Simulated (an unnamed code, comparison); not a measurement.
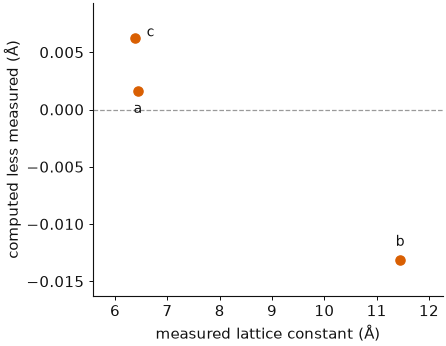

Figure. Comparison of calculated and measured values of the lattice constant for PdSn₄ (orthorhombic), space group Ccce (No. 68). The deviations are plotted against the measured values.

The measurement: crystal structure determination, quoted; bulk crystal.

The mean deviation, computed less measured, is 0.00 Å and the mean absolute deviation 0.01 Å. The largest miss is that of b: 11.44 computed against 11.45 Å measured. The values, computed (measured): a 6.44 (6.44); b 11.44 (11.45); c 6.40 (6.39).

Calculation (unnamed code): density functional and related methods for the ideal system with static nuclei, beside a published experiment.

- method: PBEsol
- wave cutoff: 420 eV
- k mesh: 6x6x6

Keep in mind: measured value quoted from an earlier experiment; about the measurement of a: literature value quoted for comparison; measurement temperature not stated; same lattice constant in the same axis setting; the measurement temperature is not stated, the computed cell is static; about the measurement of b: literature value quoted for comparison; measurement temperature not stated; same long-axis lattice constant in the same setting; the measurement temperature is not stated, the computed cell is static; about the measurement of c: literature value quoted for comparison; measurement temperature not stated; same lattice constant in the same axis setting; the measurement temperature is not stated, the computed cell is static.

Notes kept with the whole set of runs made for this paper; some concern runs or levels that aren't shown here:
- Plain PBE (with or without D3, U or spin-orbit coupling) is not among the levels shown.
- r2SCAN is not among the levels shown.

Cost: 4 of the runs behind this (unnamed code; inputs of 10 atoms) took 3.9 s to 2.2 min of wall time each, on 4 threads of Intel Xeon at 2.5 GHz (Skylake/Cascade Lake) or virtual AMD Turin (Zen 5). Of these: PBEsol single point, 12 s; PBEsol cell relaxation, 2.2 min. Launch command: `dft run input.yaml --threads 4 --pin off --max-ram 10240MiB --backend cpu --events-out ev --progress --plain --runs-dir out`. The times give a sense of scale, and aren't a controlled comparison. The hosts were shared with other jobs. The unnamed code was a development build.
